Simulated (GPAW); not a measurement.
# TiS (P-6m2) in GPAW: notebook

Aim: see how the results for TiS move with the level of theory and the settings. Levels: PBE+D3(BJ)+U, LDA, PBEsol. Tasks: single point.

All numbers are computed with GPAW 26.7.0; they aren't measurements. Logs are shortened: lines on timing, memory, paths and dates and some standing lists are left out, and cuts for length are marked. The log counts tension as positive stress, the text compression.

### 1 The crystal as given

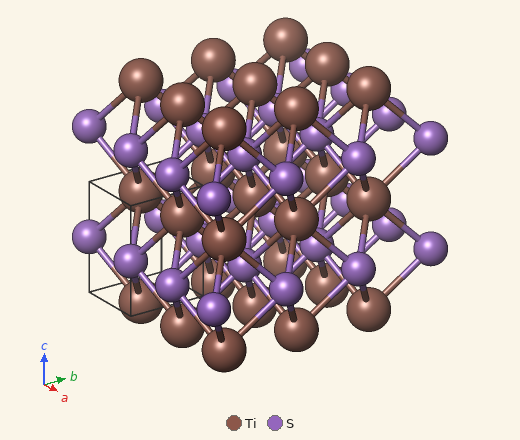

The structure, seen slightly off an axis (titanium brown, sulfur purple).

The cell comes from a database or a generator and needn't be the stable form of this composition.

### 2 Single point, PBE+D3(BJ)+U (atoms moved at random, drawn with an rms of 0.1 Å)

The input, run.py:

```python
from ase import Atoms
from ase.calculators.mixing import SumCalculator
from ase.dft.bandgap import bandgap
from ase.io import write
from ase.units import GPa
from dftd3.ase import DFTD3
from gpaw import GPAW, PW

atoms = Atoms(['Ti', 'S'],
              cell=[[3.2671707815, 0.0, 0.0],
                    [-1.6335853908, 2.8294528953, 0.0],
                    [0.0, 0.0, 3.21706211]],
              scaled_positions=[[0.695955, 0.371772, -0.010632],
                                [-0.000215, -0.011756, 0.504647]],
              pbc=True)

calc = GPAW(mode=PW(600),
            xc='PBE',
            kpts={'size': (9, 9, 8), 'gamma': True},
            occupations={'name': 'fermi-dirac', 'width': 0.05},
            setups={'Ti': ':d,3.0'},
            nbands=19,
            convergence={'density': 1e-05, 'energy': 1e-05},
            maxiter=150,
            txt='gpaw.txt')
atoms.calc = SumCalculator([calc, DFTD3(method='pbe', damping='d3bj')])
energy = atoms.get_potential_energy()
forces = atoms.get_forces()
stress = atoms.get_stress()
calc.write('gs.gpw')
write('result.traj', atoms)
print(f'Energy: {energy:.6f} eV')
print('Forces (eV/A):')
print(forces.round(4))
print('Stress (GPa):', (stress / GPa).round(3))
print('Fermi level:', round(calc.get_fermi_level(), 4), 'eV')
print(f'Gap: {bandgap(calc)[0]:.4f} eV, direct: {bandgap(calc, direct=True)[0]:.4f} eV')
```

Potentials or basis: GPAW PAW data sets (gpaw-data 1.2.1), pw.

Started as:

```sh
OMP_NUM_THREADS=1 python run.py
```

gpaw.txt:

```text
__  _  _
 | _ |_)|_||  |
 |__||  | ||/\| - 26.7.0

Input parameters:
  mode=PW(ecut=600.0),
  convergence={'density': 1e-05, 'energy': 1e-05},
  kpts=MonkhorstPack(size=(9, 9, 8), gamma=True),
  maxiter=150,
  nbands=19,
  occupations=Occupations(name='fermi-dirac', width=0.05),
  setups={'Ti': ':d,3.0'},
  xc=XC(name='PBE')

Diagonalizing LCAO Hamiltonian
Converting LCAO to pw mode

       S

            Ti

Atoms  # Å, Bohr magnetons
|   | symbol |        x |         y |         z |    initial magnetic moments |
|---|--------|----------|-----------|-----------|-----------------------------|
| 0 |     Ti | 1.666483 |  1.051911 | -0.034204 | ( 0.0000,  0.0000,  0.0000) |
| 1 |      S | 0.018502 | -0.033263 |  1.623481 | ( 0.0000,  0.0000,  0.0000) |

Unit cell  # Å
| periodic |         x |        y |        z |  lengths |     angles |
|----------|-----------|----------|----------|----------|------------|
|      yes |  3.267171 | 0.000000 | 0.000000 | 3.267171 |  90.000000 |
|      yes | -1.633585 | 2.829453 | 0.000000 | 3.267171 |  90.000000 |
|      yes |  0.000000 | 0.000000 | 3.217062 | 3.217062 | 120.000000 |

Number of symmetries: 1
Symmetry operations  # r_c * U_cc + t_c -> r_c
|   | kind |            matrix            |
|---|------|------------------------------|
| 0 |  E   |  1, 0, 0,  0, 1, 0,  0, 0, 1 |

BZ-sampling:
  Number of BZ points: 648
  Number of IBZ points: 325

  Monkhorst-Pack size: [9, 9, 8]
  Monkhorst-Pack shift: [0.0, 0.0, 0.0625]

K-points  # in reciprocal-cell coordinates
|     |                                coordinates |     weight |
|-----|--------------------------------------------|------------|
|   0 | (  0.00000000,   0.00000000,   0.00000000) | 0.00154321 |
|   1 | (  0.00000000,   0.00000000,   0.12500000) | 0.00308642 |
|   2 | (  0.00000000,   0.00000000,   0.25000000) | 0.00308642 |
|   3 | (  0.00000000,   0.00000000,   0.37500000) | 0.00308642 |
|   4 | (  0.00000000,   0.00000000,   0.50000000) | 0.00154321 |
|   5 | (  0.00000000,   0.11111111,  -0.37500000) | 0.00308642 |
|   6 | (  0.00000000,   0.11111111,  -0.25000000) | 0.00308642 |
|   7 | (  0.00000000,   0.11111111,  -0.12500000) | 0.00308642 |
|   8 | (  0.00000000,   0.11111111,   0.00000000) | 0.00308642 |
|   9 | (  0.00000000,   0.11111111,   0.12500000) | 0.00308642 |
| ... |                                            |            |
| 324 | (  0.44444444,   0.44444444,   0.50000000) | 0.00308642 |

Plane wave coefficients: 1021
Cutoff: 600.0 eV

Spin-components: 1 (collinear spins)
Bands:           19
Projectors:      11
Spin-degeneracy: 2
Datatype:        complex128

Parallelization:
  kpt:    1
  domain: 1
  band:   1

Density:
  Valence electrons: 18.0
  Components: 1
  Grid points: [20 20 20]
  Charge: 0.0  # |e|

Potential:
  Grid points: [20 20 20]

species:
  Ti:
    name:    Titanium
    Z:       22.0
    valence: 12
    core:    10
    charge:  0.0  # [|e|]
    Hubbard: {U: 3.0,  # eV
              l: 2,
              scale: True}
    compensation charges:
      type: gauss
      rc: 0.38  # [Å]
      lmax: 2
    cutoffs:
      filter: 2.23  # [Å]
      core: 1.02  # [Å]
    projectors
    | kind |    occ | energy [eV] | rcut [Å] |
    |------|--------|-------------|----------|
    |   3s |  2.000 |     -62.623 |    1.270 |
    |   4s |  2.000 |      -4.466 |    1.270 |
    |   3p |  6.000 |     -38.862 |    1.058 |
    |   4p |  0.000 |      -1.466 |    1.058 |
    |   3d |  2.000 |      -4.258 |    1.058 |
    |    d |        |      22.953 |    1.058 |

    Using partial waves for Ti as LCAO basis

  S:
    name:    Sulfur
    Z:       16.0
    valence: 6
    core:    10
    charge:  0.0  # [|e|]
    compensation charges:
      type: gauss
      rc: 0.24  # [Å]
      lmax: 2
    cutoffs:
      filter: 1.77  # [Å]
      core: 1.66  # [Å]
    projectors
    | kind |    occ | energy [eV] | rcut [Å] |
    |------|--------|-------------|----------|
    |   3s |  2.000 |     -17.254 |    0.974 |
    |   3p |  4.000 |      -7.008 |    0.979 |
    |    s |        |       9.957 |    0.974 |
    |    p |        |      20.203 |    0.979 |
    |    d |        |       0.000 |    0.900 |

    Using partial waves for S as LCAO basis

Reference energy: -34081.634179  # eV

eigensolver:
  PPCG
  Converge bands: occupied
  niter=2

density mixing:
  MSR1-Mixer
  Pratt-step length: 0.05
  Maximum mixing coefficient: 0.75
  Old densities: 10
  SVD Regularization: 0.005
  Good broyden scale: 1.0
  Trust region scale: 1.0
  Backstep threshold: 4.0
  History deletion threshold: 6.0
  Fourier metric: weight=20.0, sigma=0.015

occupation numbers:
  Fermi-Dirac:
    width: 0.0500  # eV

poisson solver:
  ecut: 4800.0  # eV

xc functional:
  name: PBE with 2 nearest neighbor stencil

convergence criteria:
- Maximum integral of absolute [dens]ity change: 1e-05 electrons / valence electron
- Maximum [total energy] change in last 3 cyles: 1e-05 eV / valence electron
- Maximum integral of absolute [eigenst]ate change: 4e-08 eV^2 / valence electron
maximum number of iterations: 150

SCF iterations
|iter     | |      energy | eigst |  dens |
|---------|-|-------------|-------|-------|
|iter:   1| |  -11.500349 | +0.42 |       |
|iter:   2| |  -11.395920 | -2.11 | -1.19 |
|iter:   3| |  -11.138197 | -1.60 | -1.24 |
|iter:   4| |  -11.146379 | -3.21 | -1.71 |
|iter:   5| |  -11.155095 | -3.33 | -1.98 |
|iter:   6| |  -11.156022 | -4.22 | -2.64 |
|iter:   7| |  -11.156167 | -5.67 | -3.21 |
|iter:   8| |  -11.156211 | -6.13 | -3.62 |
|iter:   9| |  -11.156215c| -7.57c| -4.14 |
|iter:  10| |  -11.156216c| -7.53c| -4.55 |
|iter:  11| |  -11.156216c| -7.69c| -4.89 |
|iter:  12| |  -11.156216c| -8.30c| -5.36c|

Converged in 12 steps
Energy contributions relative to reference atoms: (reference = -34081.634179)

Energy contributions:
  Kinetic:          13.235097
  Coulomb:         -12.956978
  Zero:              0.120303
  External:          0.000000
  Xc:              -11.553666
  Entropy:          -0.001945
  Spinorbit:         0.000000
  ----------------------------
  Free energy:     -11.157189
  Extrapolated:    -11.156216

dipole moment: (7.899855, 7.648452, 9.810127)  # |e|*Ang

Fermi level: 10.648
Eigenvalues  # (at kpt = [0.000, 0.000, 0.000])
| band index |      eig [eV] | occ [0-2] |
|------------|---------------|-----------|
|          0 |       -47.612 |     2.000 |
|          1 |       -23.905 |     2.000 |
|          2 |       -23.734 |     2.000 |
|          3 |       -23.733 |     2.000 |
|          4 |        -5.352 |     2.000 |
|          5 |         7.283 |     2.000 |
[... 9 lines left out ...]
|         15 |        18.406 |     0.000 |
|         16 |        19.395 |     0.000 |
|        ... |               |           |
|         18 |        24.707 |     0.000 |

No gap
No difference between direct/indirect transitions

Forces  # eV/Ang
|        x |        y |        z |
|----------|----------|----------|
| -0.11855 | -1.56441 |  0.43985 |  # Ti   0
|  0.11858 |  1.56447 | -0.43980 |  # S    1

Stress tensor  # eV/Ang^3
|         x |         y |         z |
|-----------|-----------|-----------|
| -0.000226 |  0.002697 |  0.000582 |
|  0.002697 | -0.054542 |  0.010457 |
|  0.000582 |  0.010457 | -0.041836 |

# Writing to gs.gpw (mode='')
```

Run time: 2.9 min. Hardware: 1 thread of Arm Neoverse N1, shared host; peak memory 0.3 GiB.

Results:

- Free energy: -12.2519 eV
- Pressure: -0.9 GPa
- Largest force: 1.627 eV/Å
- Band gap on the k mesh: none (metal or under the smearing width)
- Dispersion energy per atom: -0.547 eV

Forces on the atoms (eV/Å):
```
Ti  -0.118 -1.562  0.439
S    0.118  1.562 -0.439
```

Stress tensor (GPa, compression positive):
```
-6.00 -0.43 -0.09
-0.43  2.65 -1.68
-0.09 -1.68  0.66
```

(Part 1 of 2 ends here.)
